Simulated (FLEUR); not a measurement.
## Energy of Ti along an even scaling of the cell

System: Ti (P6₃/mmc, 2 atoms in the cell).
Method: Kohn-Sham DFT of a periodic cell, PBEsol, all-electron, no spin polarisation (FLEUR MaX-R8.1 (later development tree)).

The 7 runs differ only in the geometry, by an even scaling of the cell at fixed fractional positions. The structure derives from an entry of the Crystallography Open Database.

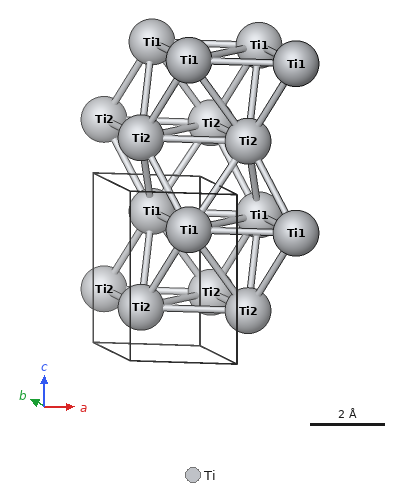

Figure 1. The structure of run 4 (ball-and-stick view of the cell of the calculation, repeated 2 × 2 × 2, seen slightly off an axis; atoms are numbered from 1 in the order of the input). An atom can appear more than once, as a periodic image.

### Input of run 4
```
<?xml version="1.0" encoding="UTF-8" standalone="no"?>
<fleurInput fleurInputVersion="0.39">
   <comment>
      Ti                                                                                                  
   </comment>
   <calculationSetup>
      <cutoffs Kmax="4.1" Gmax="12.7" GmaxXC="12.7" numbands="0"/>
      <scfLoop itmax="60" minDistance="0.00001" maxIterBroyd="15" imix="Anderson" alpha="0.05" precondParam="0.0" spinf="2.0" sdNocoIR="T"/>
      <coreElectrons ctail="T" frcor="F" kcrel="0" coretail_lmax="0"/>
      <xcFunctional name="PBEs" relativisticCorrections="F"/>
      <magnetism jspins="1"/>
      <soc l_soc="F" theta="0.0" phi="0.0" spav="F"/>
      <expertModes spex="0" secvar="F"/>
      <geometryOptimization l_f="T" forcealpha="1.0" forcemix="BFGS" epsdisp="0.0005" epsforce="0.0002"/>
      <ldaU l_linMix="F" mixParam="0.05" spinf="1.0"/>
   </calculationSetup>
   <cell>
      <bzIntegration valenceElectrons="24.0" mode="hist" fermiSmearingEnergy="0.00183747">
         <kPointListSelection listName="default-1"/>
         <!-- k-points included here -->
         <xi:include xmlns:xi="http://www.w3.org/2001/XInclude" href="kpts.xml"> </xi:include>
      </bzIntegration>
      <!-- symmetry operations included here -->
      <xi:include xmlns:xi="http://www.w3.org/2001/XInclude" href="sym.xml"> </xi:include>
      <bulkLattice scale="1.0">
         <bravaisMatrix>
            <row-1>    5.5746920675700000     0.0000000000000000     0.0000000000000000</row-1>
            <row-2>   -2.7873460337850000     4.8278249488590683     0.0000000000000000</row-2>
            <row-3>    0.0000000000000000     0.0000000000000000     8.8439182631279998</row-3>
         </bravaisMatrix>
      </bulkLattice>
   </cell>
   <atomSpecies>
      <species name="Titanium (Ti)" element="Ti" atomicNumber="22">
         <mtSphere radius="2.46" gridPoints="837" logIncrement="0.014"/>
         <atomicCutoffs lmax="10" lnonsphr="10"/>
         <electronConfig flipSpins="F">
            <coreConfig>(1s1/2) (2s1/2) (2p1/2) (2p3/2)</coreConfig>
            <valenceConfig>(3s1/2) (3p1/2) (3p3/2) (4s1/2) (3d3/2) (3d5/2)</valenceConfig>
            <stateOccupation state="(3d3/2)" spinUp="0.400000" spinDown="0.400000"/>
            <stateOccupation state="(3d5/2)" spinUp="0.600000" spinDown="0.600000"/>
         </electronConfig>
         <energyParameters s="4" p="4" d="3" f="4"/>
         <lo type="SCLO" l="0" n="3" eDeriv="0"/>
         <lo type="SCLO" l="1" n="3" eDeriv="0"/>
         <lo type="SCLO" l="1" n="3" eDeriv="1"/>
         <lo type="SCLO" l="2" n="3" eDeriv="2"/>
         <lo type="SCLO" l="3" n="4" eDeriv="2"/>
      </species>
   </atomSpecies>
   <atomGroups>
      <atomGroup species="Titanium (Ti)">
         <relPos label="                   1">-1.000/3.000 1.000/3.000 -1.000/4.000</relPos>
         <relPos label="                   2">1.000/3.000 -1.000/3.000 1.000/4.000</relPos>
         <force calculate="T" relaxXYZ="TTT"/>
      </atomGroup>
   </atomGroups>
   <output dos="F" band="F" slice="F">
      <checks vchk="F" cdinf="F"/>
      <bandDOS minEnergy="-.5*Htr" maxEnergy="0.5*Htr" sigma="0.015" storeEVData="T"/>
      <vacuumDOS vacdos="F" integ="F" star="F" nstars="0" locx1="0.0" locy1="0.0" locx2="0.0" locy2="0.0" nstm="0" tworkf="0.0"/>
      <unfoldingBand unfoldBand="F" supercellX="1" supercellY="1" supercellZ="1"/>
      <plotting iplot="0" polar="F">
         <plot TwoD="T" vec1="  1.0  0.0  0.0" vec2="  0.0  1.0  0.0" vec3="  0.0  0.0  1.0" zero="  0.0  0.0  0.0" file="plot"/>
      </plotting>
      <chargeDensitySlicing numkpt="0" minEigenval="0.0" maxEigenval="0.0" nnne="0" pallst="F"/>
      <specialOutput eonly="F"/>
      <moessbauerParams electricFieldGradient="T" isomerShift="T" coreHyperfine="T" valenceHyperfine="T"/>
      <magneticCircularDichroism mcd="F" energyLo="-10.0" energyUp="0.0"/>
   </output>
  <!-- We include the file relax.xml here to enable relaxations (see documentation) -->
  <xi:include xmlns:xi="http://www.w3.org/2001/XInclude" href="relax.xml"> <xi:fallback/> </xi:include>
</fleurInput>
```

Command:
```bash
inpgen -f crystal.txt -profile fastHighL; fleur_MPI
```

Lattice vectors (Å) and fractional positions of run 4:
```
   2.950000    0.000000    0.000000
  -1.475000    2.554775    0.000000
   0.000000    0.000000    4.680000
Ti  0.666667  0.333333  0.750000
Ti  0.333333  0.666667  0.250000
```

Run 2 has the same physical settings and fractional positions; its lattice vectors (Å) are:
```
   2.910130    0.000000    0.000000
  -1.455065    2.520247    0.000000
   0.000000    0.000000    4.616749
```

### Results, with one run withheld

| run | volume per atom (Å³) | free energy per atom, from the lowest run given (meV) |
| --- | --- | --- |
| 1 | 16.577 | 0.00 |
| 2 | 16.930 | ? |
| 3 | 17.283 | 5.98 |
| 4 | 17.636 | 16.31 |
| 5 | 17.988 | 30.98 |
| 6 | 18.341 | 49.59 |
| 7 | 18.694 | 71.76 |

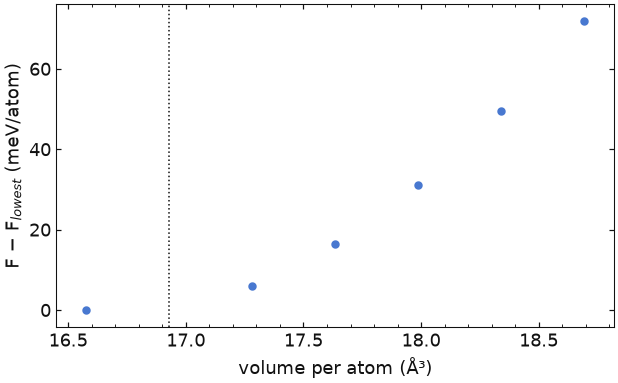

Figure 2. Free energy per atom of the runs given; the dotted line marks run 2.

Estimate the energy of run 2 from the others.

A cubic polynomial in V^(−2/3) (the Birch–Murnaghan form), fitted to the 6 runs given, misses them by at most 0.02 meV per atom. With x = V^(−2/3) − 0.14707 Å⁻², it reads F = 19.846 − 7036.2 x + 6.1257e+05 x² − 8.2329e+05 x³ (meV per atom). At run 2 it gives 0.36 meV per atom, and the run itself gives 0.39. The fit has its minimum at 16.729 Å³ per atom, where V d²F/dV² gives 119 GPa. Cell shape and fractional positions are held, so this is the stiffness under even scaling; the relaxed bulk modulus wasn't computed.

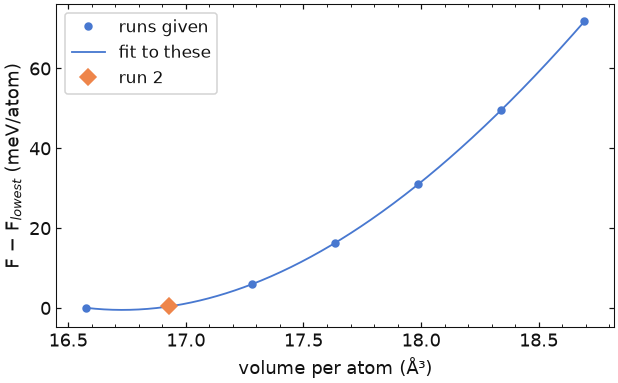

Figure 3. The fit and the withheld run.

### Output (run 2)
```
Welcome to FLEUR        (www.flapw.de)
      MaX-Release 8.1          (www.max-centre.eu)

 ========== k-point set info ==========
 Selected k-point list: default-1
 k-point list type: mesh
 10 x 10 x 6
 Number of k points: 56

 ------------Calculation Setup---------------------------
 Number of MPI-tasks      :            1
 Number of PE/node        :            1
 Number of OMP-threads    :            1
 Most efficient MPI parallelization for:
           1           2           4           7           8          14          28          56
 Additional eigenvalue parallelization possible
 Number of basis functions:          352
 Approximate size of matrices (H+S) per k-point:         0.002 GB
 --------------------------------------------------------

 Iteration:     1   Distance:       8.24186900 me/bohr^3

 Iteration:     2   Distance:       7.36078782 me/bohr^3

 Iteration:     3   Distance:       2.70614708 me/bohr^3

 Iteration:     4   Distance:       2.36927128 me/bohr^3

 Iteration:     5   Distance:       0.78542223 me/bohr^3

 Iteration:     6   Distance:       0.34411063 me/bohr^3

 Iteration:     7   Distance:       0.02996225 me/bohr^3

 Iteration:     8   Distance:       0.01333721 me/bohr^3

 Iteration:     9   Distance:       0.00726237 me/bohr^3

 Iteration:    10   Distance:       0.00086739 me/bohr^3

 Iteration:    11   Distance:       0.00047612 me/bohr^3

 Iteration:    12   Distance:       0.00007824 me/bohr^3

 Iteration:    13   Distance:       0.00001085 me/bohr^3

 Iteration:    14   Distance:       0.00000717 me/bohr^3

 ********************************************************************
 Run finished successfully
 Stop message:
   all done
 ********************************************************************
```

Wall time of the runs with 2 atoms in the input: PBEsol equation of state (6 runs), 30 to 47 s each; PBEsol single point, 71 s. They ran on one thread of Intel Xeon Platinum 8488C (Sapphire Rapids). The times give a sense of scale, and aren't a controlled comparison. The hosts were shared with other jobs.
